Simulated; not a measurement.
## Geometry relaxation, with input and output: Ge (part 2 of 2)

Continued. System: Ge (slab, 6 atoms in the cell). Method: DFT PBEsol, scalar-relativistic, plane waves, PAW, no spin polarisation; cutoff 420 eV, 7×7×1 k-mesh, Gaussian smearing of 0.1 eV. The structure derives from an entry of the Crystallography Open Database. The input holds or restrains some coordinates. It belongs to a series of runs on one base structure; here: clean slab, lower half held.

Geometry of the input (Å; fractional positions):
```
4.0134  0.0000  0.0000
0.0000  4.0134  0.0000
0.0000  0.0000  24.0947
Ge 0.0000  0.5000  0.3528
Ge 0.0000  0.0000  0.4117
Ge 0.5000  0.0000  0.4706
Ge 0.5000  0.5000  0.5294
Ge 0.0000  0.5000  0.5883
Ge 0.0000  0.0000  0.6472
```

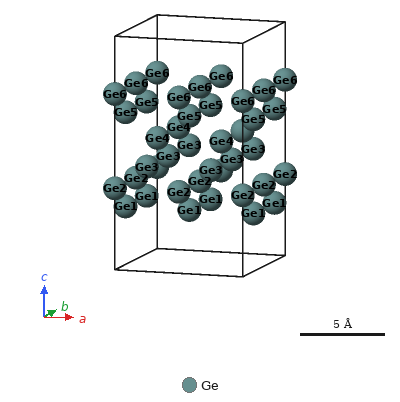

**Figure 1.** The geometry at step 2 of the log (spheres-only view of the 2 × 2 repeat of the cell, with the vacuum cut short, seen slightly off an axis; atoms are numbered from 1 in the order of the input).

```
WARN: The input density's exchange-correlation potential varies sharply where the density is thin. Do not read a vacuum level from v_tot or v_xc, or from such a field of the output density. On a cell that repeats whose density bears no net charge and no dipole along the vacuum's axis use v_es (v_loc + v_h of the components); under efield.dipole_correction with no amplitude use v_es + v_field, which holds any external_charges[].barrier, or the levels of the report's work_function block, which leave it out; under a non-zero efield.amplitude the vacuum is tilted and has no level; on a cell that repeats and bears such a dipole with no correction it is tilted too, and efield.dipole_correction with no amplitude gives each side of its ramp a level where efield: is served; in a cell that repeats whose density bears a net charge (total_charge, or a fill off its count) it is curved and has none; of a slab under crystal.periodic whose density bears no net charge use v_es, which has a level on each side, short of where the two are joined; of another it falls or rises all the way out and has none; of a slab beside external_charges read slab_vacuum_level instead, which it has where they leave it neutral. The grid or the basis barely resolves most such structure, and the values can differ between equally converged runs; as a rule a tighter scf.convergence.dr2_threshold does not remove it. Where the density itself ripples (under the LDA too) a higher basis.ecutwfc lessens it. The files hold the spikes' plane waves up to the density's cutoff. Files: v_tot and the like, and their columns of v_z.tsv (output.write_potential); v_xc and the like, and their columns of v_comp_z.tsv (output.write_potential_components); where files of the output density stand in their place, no point of their own thin density is over the threshold below, and this is of outcome.potential() and, of a run that writes arrays (npy), the arrays of these names. Measured: with its Gaussian average of σ = 0.25 Å subtracted twice, the exchange-correlation potential is over 0.1 eV at 2 of the grid points where the equally averaged density (valence and model cores) is under 1e-3 e/Å³, and 0.111 eV at the most among them, at an averaged density of 1.2e-8 e/Å³. See output.write_potential in the manual, Limitations
SCF converged after 3 iterations
Free energy (F): -25517.837731 eV
Harris-Foulkes:  -25517.837731 eV  (|F-HF|=7.17e-10)
Internal energy: -25517.815582 eV  (E = F + TS)
E sigma→0 (E₀):  -25517.826657 eV
Entropy (-TS):   -0.022149 eV (-3.692 meV/atom)
Fermi energy:    -0.413102 eV
Dipole field:    D = -0.000567 V/Å  (p = -0.001217 e·Å, saw-weighted, corrected)
Work function:   Φ+ = 4.9539 eV   Φ− = 4.9403 eV
Levels:          The Fermi level and band energies are counted from a zero that moves with the ramp; work functions are not
--- Per-component energies (eV) ---
  E_band       = -1601.040705
  E_kinetic    = 662.692888
  E_local      = -81734.356867  (includes V_loc(G=0)·N_el)
  E_nonlocal   = 2512.144927
  E_hartree    = 39601.877428
  E_xc         = -445.942644
  E_vxc        = -382.800379  (∫ρ·V_xc dr)
  E_paw        = -11865.233006  (= ΣΔE_a)
  E_vpaw       = -1862.482227  (= ΣTr[D̂ρ^β])
  E_aug_tail   = 0.001913  (compensation charges beyond the density's cutoff)
  E_efield     = 0.000000  (sawtooth field / dipole correction)
  E_vefield    = 0.000320  (∫n·V_field dr)
  E_ewald      = 25745.492160
  E_core_change = 5.507617  (= ΣΔE_core)
  E_smearing   = -0.022149  (= −TS)
  E_closure    = -0.000000  (closes the sum)
  Σ components = -25517.837731   (vs F -25517.837731, Δ=0.00e0)
--- Forces (eV/Å), atoms counted from 1 ---
  atom   1  Ge    -0.00000000     0.00000000    -0.05070485
  atom   2  Ge    -0.00000000     0.00000000    -0.09699856
  atom   3  Ge     0.00000000     0.00000000     0.15967110
  atom   4  Ge    -0.00000000     0.00000000    -0.00075758
  atom   5  Ge     0.00000000     0.00000000     0.00824611
  atom   6  Ge    -0.00000000     0.00000000    -0.01944469
  max |Σ_I F_I| component: 1.15e-5 eV/Å
--- Band table (eV; the first three rows and the last of 16) ---
  k-point 0: bands = ["-24.8816", "-24.8296", "-24.8182", "-24.8095", "-24.7889", "-24.7655", "-24.7032", "-24.6899", "-24.6732", "-24.6720", "-24.6616", "-24.6611", "-24.6475", "-24.6322", "-24.6298", "-24.6166", "-24.6139", "-24.5926", "-24.5815", "-24.5607", "-24.4646", "-24.4634", "-24.4366", "-24.4319", "-24.4305", "-24.4284", "-24.4004", "-24.3982", "-24.3772", "-24.3512", "-12.2781", "-11.1482", "-9.5240", "-7.3600", "-4.8538", "-2.6102", "-2.5616", "-2.2467", "-1.5738", "-1.3652", "-0.4657", "0.1777", "0.8966", "1.0327", "1.2603", "1.7981", "1.9706", "2.1500", "2.2891", "3.5701", "4.2273"]
  k-point 1: bands = ["-24.8847", "-24.8306", "-24.8204", "-24.7977", "-24.7965", "-24.7532", "-24.7083", "-24.6914", "-24.6827", "-24.6708", "-24.6650", "-24.6615", "-24.6407", "-24.6335", "-24.6292", "-24.6177", "-24.6136", "-24.5895", "-24.5744", "-24.5539", "-24.4651", "-24.4617", "-24.4421", "-24.4371", "-24.4318", "-24.4301", "-24.4105", "-24.4011", "-24.3693", "-24.3439", "-12.1182", "-11.0054", "-9.3466", "-7.5156", "-5.2228", "-3.4070", "-2.9527", "-2.4291", "-2.1195", "-1.2870", "-0.7058", "-0.0719", "1.2923", "1.3997", "1.7384", "2.2078", "2.4998", "2.5656", "3.1537", "3.6321", "4.2652"]
  k-point 2: bands = ["-24.8832", "-24.8329", "-24.8293", "-24.8080", "-24.7735", "-24.7330", "-24.7215", "-24.7020", "-24.6837", "-24.6755", "-24.6737", "-24.6512", "-24.6354", "-24.6292", "-24.6260", "-24.6191", "-24.6137", "-24.5870", "-24.5660", "-24.5459", "-24.4846", "-24.4575", "-24.4544", "-24.4365", "-24.4341", "-24.4270", "-24.4089", "-24.4031", "-24.3650", "-24.3401", "-11.6563", "-10.6413", "-8.8375", "-8.0440", "-6.2760", "-4.8232", "-3.7015", "-2.2024", "-2.0611", "-1.1809", "-1.1378", "-0.5475", "1.3303", "1.5435", "1.7513", "2.0032", "3.1297", "3.5689", "4.4302", "4.5522", "4.8449"]
  k-point 15: bands = ["-24.8760", "-24.8591", "-24.8206", "-24.8008", "-24.7498", "-24.7254", "-24.7177", "-24.7032", "-24.6861", "-24.6748", "-24.6681", "-24.6488", "-24.6369", "-24.6259", "-24.6234", "-24.6161", "-24.6090", "-24.6009", "-24.5684", "-24.5488", "-24.5064", "-24.4744", "-24.4610", "-24.4459", "-24.4304", "-24.4117", "-24.4084", "-24.3867", "-24.3605", "-24.3357", "-9.5870", "-9.0748", "-8.6411", "-8.1832", "-7.5765", "-7.4960", "-3.6842", "-3.6372", "-3.0261", "-2.9425", "-1.3720", "-1.0576", "-0.9616", "-0.5354", "1.9976", "2.0675", "2.7354", "2.8209", "4.4946", "4.7822", "5.4334"]
--- Relaxed structure (3 steps of the walk, 3 accepted, 0 SCFs on fresh bases) ---
  F+E_penalty+E_count = -25517.83773148 eV   max|allowed force component| = 1.944e-2 eV/Å
  atoms:
    - { symbol: Ge, position: [0.0, 0.5, 0.35277465] }
    - { symbol: Ge, position: [0.0, 0.0, 0.41166479000000006] }
    - { symbol: Ge, position: [0.5, 0.0, 0.4705549300000001] }
    - { symbol: Ge, position: [0.5, 0.5, 0.529189458904381] }
    - { symbol: Ge, position: [7.62843825413075e-19, 0.5, 0.5890982050611658] }
    - { symbol: Ge, position: [1.1630247096317048e-18, 0.0, 0.6483886052822754] }
```

**Trajectory as extended XYZ (Å, eV, eV/Å), 3 frames, from step=1 to step=3**
```
6
Lattice="4.0134 0.0000 0.0000 0.0000 4.0134 0.0000 0.0000 0.0000 24.0947" Properties=species:S:1:pos:R:3:forces:R:3 step=1 energy=-25517.83580
Ge    0.0000    2.0067    8.5000    0.0000   0.0000  -0.0574
Ge    0.0000    0.0000    9.9189    0.0000   0.0000  -0.0862
Ge    2.0067    0.0000   11.3379    0.0000   0.0000   0.1744
Ge    2.0067    2.0067   12.7568    0.0000   0.0000  -0.1744
Ge    0.0000    2.0067   14.1758    0.0000   0.0000   0.0862
Ge    0.0000    0.0000   15.5947    0.0000   0.0000   0.0574
6
Lattice="4.0134 0.0000 0.0000 0.0000 4.0134 0.0000 0.0000 0.0000 24.0947" Properties=species:S:1:pos:R:3:forces:R:3 step=2 energy=-25517.83773
Ge    0.0000    2.0067    8.5000    0.0000   0.0000  -0.0507
Ge    0.0000    0.0000    9.9189    0.0000   0.0000  -0.0970
Ge    2.0067    0.0000   11.3379    0.0000   0.0000   0.1597
Ge    2.0067    2.0067   12.7507    0.0000   0.0000  -0.0008
Ge    0.0000    2.0067   14.1941    0.0000   0.0000   0.0083
Ge    0.0000    0.0000   15.6227    0.0000   0.0000  -0.0194
6
Lattice="4.0134 0.0000 0.0000 0.0000 4.0134 0.0000 0.0000 0.0000 24.0947" Properties=species:S:1:pos:R:3:forces:R:3 step=3 energy=-25517.83773
Ge    0.0000    2.0067    8.5000    0.0000   0.0000  -0.0507
Ge    0.0000    0.0000    9.9189    0.0000   0.0000  -0.0970
Ge    2.0067    0.0000   11.3379    0.0000   0.0000   0.1597
Ge    2.0067    2.0067   12.7507    0.0000   0.0000  -0.0008
Ge    0.0000    2.0067   14.1941    0.0000   0.0000   0.0082
Ge    0.0000    0.0000   15.6227    0.0000   0.0000  -0.0194
```

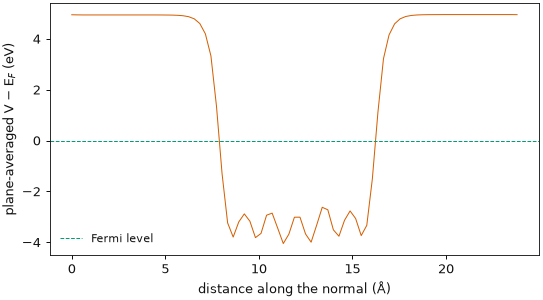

**Figure 2.** Plane average of the electrostatic potential energy of an electron across the cell, from the Fermi level. The vacuum level lies 4.95 eV above the Fermi level.

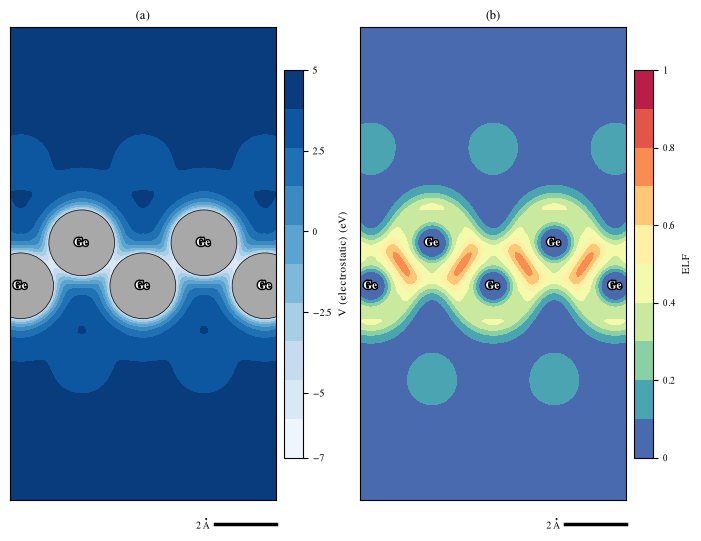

**Figure 3.** (a) electrostatic potential energy of an electron; (b) ELF on the (100) plane of the calculation cell, a cut from vacuum to vacuum. Grey discs, where drawn, cover atomic cores. Ge–Ge (2.45 Å): the ELF peaks at about 0.75 between the atoms, which marks localised, shared-pair bonding. The plotted fields are those of the smooth pseudo-waves, so they aren't physical inside the PAW spheres.

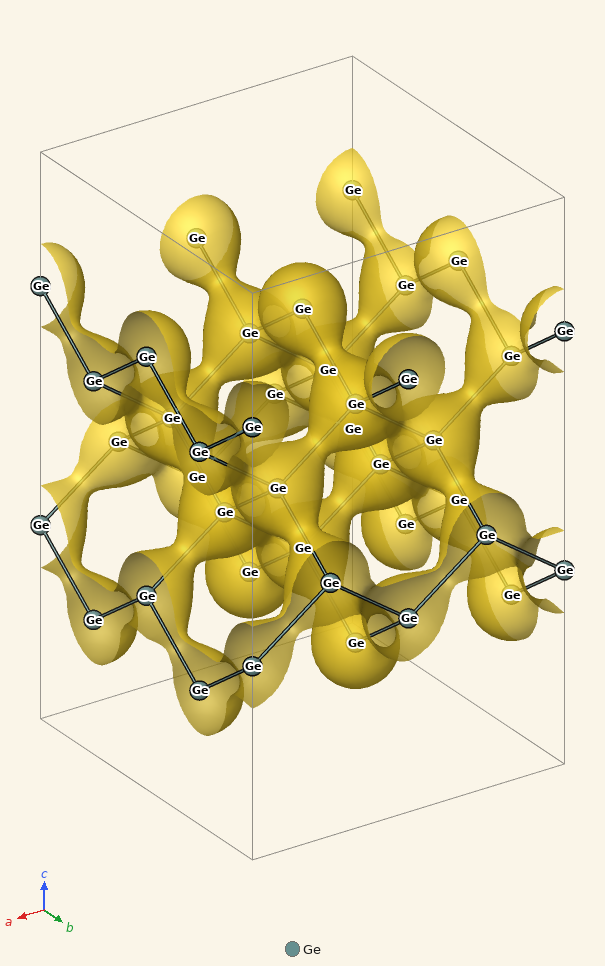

**Figure 4.** Isosurface of the valence electron density at 0.4 e/Å³ (yellow), seen at an oblique angle. Sticks mark near contacts. At this value the density is joined into sheets; it holds about 80 % of the electrons treated as valence (semicore included). On the grid the lowest density along these lines, outside the cores, is 0.49 e/Å³ (Ge–Ge, 2.45 Å).

**Results in brief**

| quantity | value |
| --- | --- |
| outcome | converged under the restraints of the input |
| electrons treated | 84 |
| free energy | −25517.8377 eV |
| work function, top face | 4.95 eV |
| work function, bottom face | 4.94 eV |
| Fermi energy | −0.413 eV |
| gap on the k-point mesh | none (metallic) |
| final volume | 388.10 Å³ |
| work function (upper face) | 4.95 eV |
| largest force (length of the vector) at the end, held atoms and coordinates included | 0.160 eV/Å |
| wall time | 26 s (CPU time 1.7 min) |
| peak memory | 0.9 GiB |

**Notes**

Warnings of the run: the exchange-correlation potential is rough where the density is thin.
